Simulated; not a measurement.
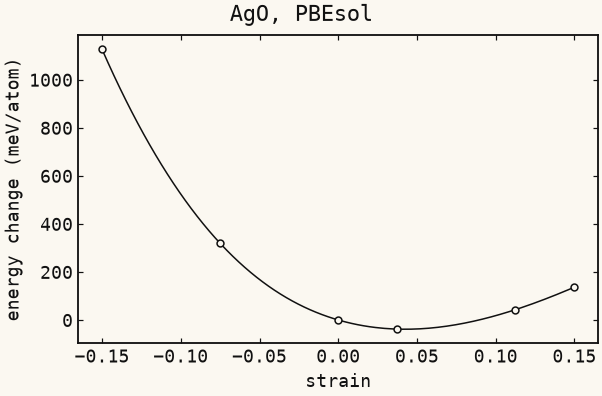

Plotted: energy change against strain for AgO, space group F-43m (No. 216).

Starting cell:
```
CELL_PARAMETERS angstrom
0.00000 2.40800 2.40800
2.40800 0.00000 2.40800
2.40800 2.40800 0.00000
ATOMIC_POSITIONS crystal
Ag 0.00000 0.00000 0.00000
O 0.75000 0.75000 0.75000
```

Computed with an electronic-structure code: homogeneous strain of a crystal along one Voigt pattern with engineering shear, fractional coordinates fixed, by plane-wave density functional theory with PAW datasets, free energies less that of the undisturbed cell, pressure positive in compression; scalar-relativistic. Level: PBEsol, no spin polarisation.

```
       setting                                                          value
   wave cutoff                                                         420 eV
        k mesh                                                       18×18×18
   occupations                                                       Gaussian
smearing width                                                        0.15 eV
       k shift                                         (0, 0, 0) (mesh steps)
         start                                                       as given
strain pattern  (1, 1, 0, 0, 0, 0) (xx yy zz yz xz xy with engineering shear)
```

From this curve and the settings, what does the calculation give for the tensile stress summed over the strain pattern and pressure at the same points?

The tensile stress summed over the strain pattern rises from −205 GPa at strain −0.1500 to 28 GPa at 0.1500, and changes sign near 0.044. The pressure falls from 114 GPa at strain −0.1500 to −13 GPa at 0.1500, and changes sign near 0.043.

| strain | tensile stress summed over the strain pattern (GPa) | pressure (GPa) |
| --- | --- | --- |
| −0.1500 | −205 | 114 |
| −0.0750 | −87 | 46 |
| 0.0000 | −22 | 11 |
| 0.0375 | −2 | 1 |
| 0.1125 | 22 | −11 |
| 0.1500 | 28 | −13 |

Limits of the calculation: no spin polarisation, a magnetic state may lie lower; reference crystal is not relaxed.

Timing: 6 of the runs behind this (PBEsol single point; inputs of 2 atoms) took 8.1 to 26 s of wall time each (median 17 s), on one thread of Arm Neoverse V1 (where recorded). Some hosts were shared with other jobs. The program was a development build.
